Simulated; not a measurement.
```yaml
crystal:
  lattice:
    - [4.49257, 0.00000, 0.00000]
    - [0.00000, 4.49257, 0.00000]
    - [0.00000, 0.00000, 14.55636]
  atoms:
    - { symbol: Bi, position: [0.50000, 0.50000, 0.13321] }
    - { symbol: Bi, position: [0.00000, 0.00000, 0.63321] }
    - { symbol: Bi, position: [0.00000, 0.00000, 0.36679] }
    - { symbol: Bi, position: [0.50000, 0.50000, 0.86679] }
    - { symbol: Ba, position: [0.00000, 0.00000, 0.00000] }
    - { symbol: Ba, position: [0.50000, 0.50000, 0.50000] }
    - { symbol: Mn, position: [0.00000, 0.50000, 0.25000] }
    - { symbol: Mn, position: [0.50000, 0.00000, 0.75000] }
    - { symbol: Mn, position: [0.50000, 0.00000, 0.25000] }
    - { symbol: Mn, position: [0.00000, 0.50000, 0.75000] }
```

Space group I4/mmm (the run itself found I-4m2); a cell that goes back to a database of computed crystals (as listed there, or changed since), not necessarily the ambient phase; computed pressure about −3 GPa in this cell; spin-polarised.

These are results of an electronic-structure code, Kohn-Sham DFT of a periodic cell, PBEsol, built-in PAW, not measurements.

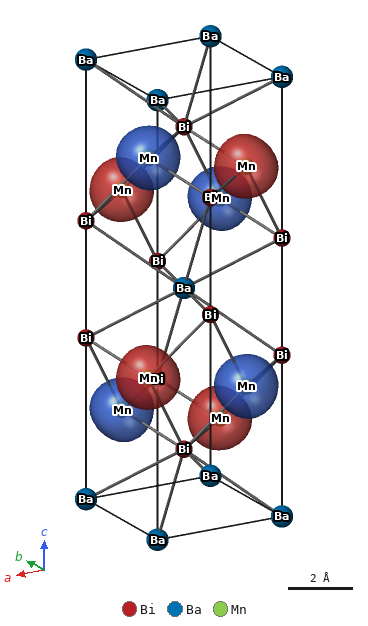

BaMn2Bi2. Isosurfaces of the spin density (up minus down) at +0.15 (blue) and −0.15 e/Å³ (red), seen at an oblique angle. Sticks mark near contacts.

In a PAW calculation such maps are meaningful between the atoms, not at the nuclei.

Question: Describe the spin distribution.

Answer: The largest spin moments sit on Mn: +3.9 μB (×2) and −3.9 μB (×2) in one cell of 10 atoms: antiferromagnetic in this solution, which needn't be the ground state, with every nearest magnetic neighbour opposed. The cell of the calculation (5 atoms) carries 0.0 μB of net spin moment.

The PBEsol single point behind this (5 atoms in its input) took 75 s of wall time on 2 threads of Arm Neoverse V2, with a peak memory of 0.85 GiB. The command was `dft run input.yaml --threads 2 --pin off --max-ram 5632MiB --backend cpu --events-out ev --progress --plain --runs-dir out`. The host was shared, so the time is rough. The program was a development build.
